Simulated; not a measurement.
**CaHBr: density, localisation and related maps**

The calculation's input:

```
crystal:
  lattice:
    - [3.858, 0.0, 0.0]
    - [0.0, 3.858, 0.0]
    - [0.0, 0.0, 7.911]
  atoms:
    - { symbol: Ca, position: [0.0, 0.5, 0.14] }
    - { symbol: Ca, position: [0.5, 0.0, 0.8600000000000001] }
    - { symbol: H, position: [0.0, 0.0, 0.0] }
    - { symbol: H, position: [0.5, 0.5, 0.0] }
    - { symbol: Br, position: [0.0, 0.5, 0.67] }
    - { symbol: Br, position: [0.5, 0.0, 0.33] }
kpoints:
  mp_grid:
    kspacing: 0.44
hamiltonian:
  xc: r2scan
  pseudopotentials:
    kind: paw
scf:
  occupations:
    method: fixed
output:
  write_density: true
  write_potential: true
  volumetric_format: npy
  elf: true
  forces: true
  stress: true
  eigenvalues: true
```

Launched as:

```sh
python run_scf.py
```

Below, planes, directions and counts refer to the conventional cell (a = 3.86 Å, b = 3.86 Å, c = 7.91 Å, α = 90.00°, β = 90.00°, γ = 90.00°).

Space group P4/nmm; not relaxed (largest force 1.2 eV/Å).

Theory: DFT r2SCAN, plane waves, PAW.

The density is the valence pseudo-density of a PAW calculation; it isn't the true density close to the nuclei.

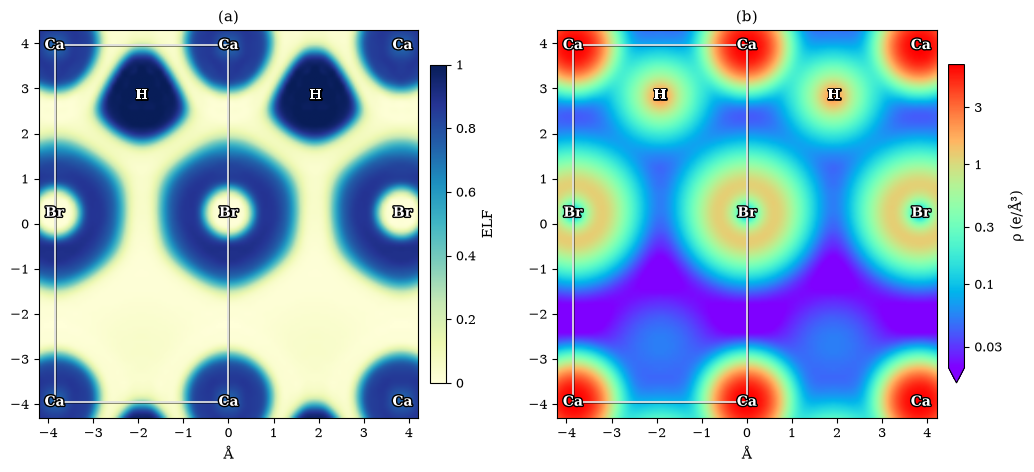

Figure 1. (a) electron localisation function; (b) valence electron density on the (100) plane of the conventional cell.

Q: Read the bonding off the picture.

A: The plane passes through Ca, H and Br nuclei. Ca–H (2.22 Å): ρ at the midpoint is about 0.24 e/Å³; the ELF climbs to about 1 towards the hydrogen. Between the atoms the lowest density in this plane is 0.01 e/Å³. The features right at Ca lie inside the PAW spheres, where the map follows smoothed inner orbitals and isn't to be read closely.

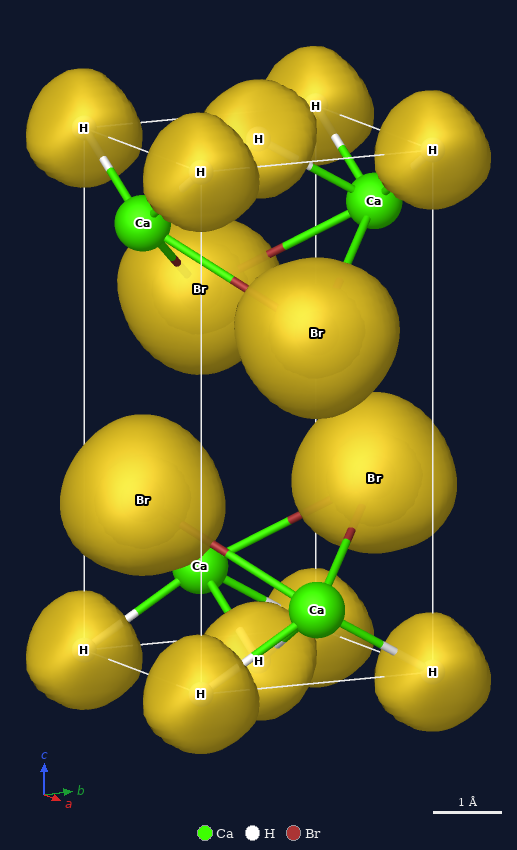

Figure 2. Isosurface of the ELF at 0.8 (yellow), seen slightly off an axis. Only the valence region is drawn (cores and ρ < 0.01 e/Å³ removed). Sticks mark near contacts.

Q: What do the ELF domains correspond to?

A: At this value the surface marks out two regions around hydrogen nuclei and two regions wrapped around Br (the valence shell of each), counted in one cell of 6 atoms. Regions shared between cells count once.


 Ca–Br (3.11 Å): the ELF is about 0.30 at the midpoint and 0.05 at its lowest between the atoms; a largely ionic contact.

Q: Does the calculation make it a metal, or give it a gap?

A: It is gapped, with a Kohn–Sham gap of 4.3 eV at the computed k-points, an upper bound to the gap of this method.

The run behind this (6 atoms in its input) needed 3.7 s (wall time) on one thread (processor not recorded). The program was a development build.
